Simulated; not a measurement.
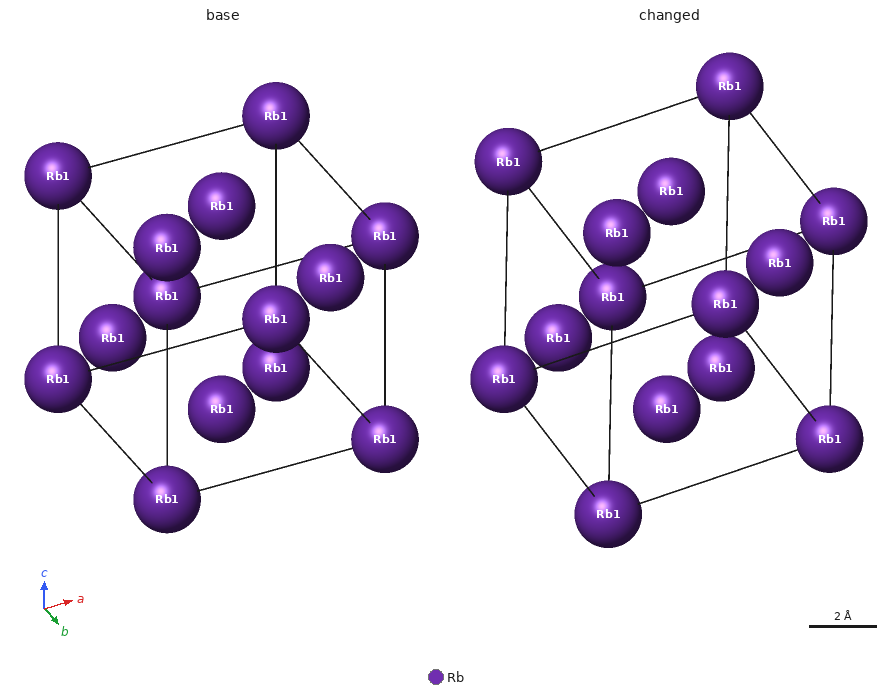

Left: a symmetric starting cell of Rb. Right: the same structure after one change, at the same scale. The picture is a spheres-only view of the conventional cell (4 times the calculation's cell), seen from a free direction. Lengths and directions refer to the drawn axes.

These are results of DFT PBEsol, scalar-relativistic, plane waves, PAW, not measurements. Set-up: plane-wave cutoff 420 eV; k-point mesh 9 × 10 × 9; occupations gaussian; smearing width 0.1 eV; no spin polarisation.

Question: What was changed?

Answer: The cell is strained by +11.5 % along [1 −1 1] and −0.5 % across it (volume +10.5 %), the atoms keeping their fractional coordinates. No relaxation follows. The starting cell wasn't computed here and needn't be at equilibrium, so the pressure needn't be due to the change alone.

Question: And its effect?

Answer: Some distances before and after: Rb–Rb 5.148 → 5.124 to 5.544 Å. The space group (tolerance 0.01 Å) goes from Fm-3m (No. 225) to R-3m (No. 166). The pressure is −0.4 GPa (not all of it need come from the change, since the unchanged cell can be under pressure at this level too). The principal stresses (compression positive) are −0.6 GPa along [1 −1 1] and −0.3 GPa across it. All forces vanish by symmetry.

Timing: the PBEsol single point behind this took 26 s of wall time on one thread (processor not recorded). Command: `dft run input.yaml --threads 1 --pin off --max-ram 1331MiB --backend cpu --events-out ev --progress --plain --runs-dir out`. The program was a development build.
